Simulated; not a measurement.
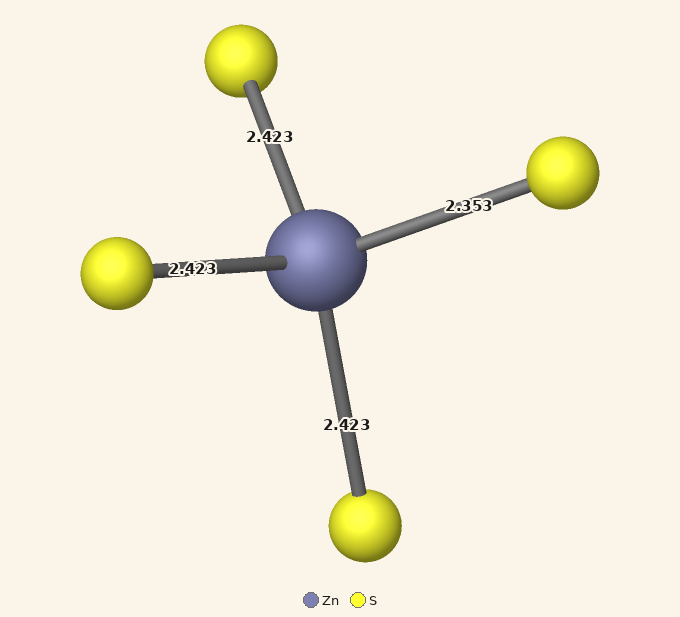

The surroundings of site Zn1 (at 0.000, 0.000, 0.000) in ZnCdS₂ in space group P3m1, with bond lengths in Å.

The cell is taken from the input geometry of an electronic-structure calculation (not necessarily at equilibrium).

```yaml
crystal:
  lattice:
    - [4.01080, 0.00000, 0.00000]
    - [-2.00540, 3.47346, 0.00000]
    - [0.00000, 0.00000, 6.63060]
  atoms:
    - { symbol: Zn, position: [0.00000, 0.00000, 0.99976] }
    - { symbol: Cd, position: [0.33333, 0.66667, 0.50562] }
    - { symbol: S, position: [0.33333, 0.66667, 0.89201] }
    - { symbol: S, position: [0.00000, 0.00000, 0.35460] }
```

Bond valence s = exp((R0 − d)/b), R0 fitted to published crystal structures with b = 0.37 Å; R0 in Å: Zn2+–S 2.088.

Calculate the bond-valence sum of Zn1 from the bonds drawn.

Answer. 1 × 0.489 + 3 × 0.404 = 1.70 v.u., against a formal valence of 2: underbonded (bonds long for this ion) by 0.30.

Further R0 (Å): Cd2+–S 2.282.

And over the whole structure?

Answer.
```json
{"site": "Zn1", "x, y, z": "0.000, 0.000, 0.000", "formal valence": "+2", "bond-valence sum": "1.71", "difference": "-0.29"}
{"site": "Cd1", "x, y, z": "0.333, 0.667, 0.506", "formal valence": "+2", "bond-valence sum": "2.05", "difference": "0.05"}
{"site": "S1", "x, y, z": "0.333, 0.667, 0.892", "formal valence": "−2", "bond-valence sum": "1.70", "difference": "-0.30"}
{"site": "S2", "x, y, z": "0.000, 0.000, 0.355", "formal valence": "−2", "bond-valence sum": "2.07", "difference": "0.07"}
```

These sums include all anions within 5 Å. The global instability index (root mean square of the differences over all atoms) is 0.21 v.u.: above 0.2, which by the usual rule of thumb marks a strained structure. The cell was not relaxed for this table, and a volume that is off by a few per cent shifts all sums together.

Cost: the LDA single point behind this (4 atoms in its input) took 2.5 s of wall time on one thread (processor not recorded). The program was a development build.
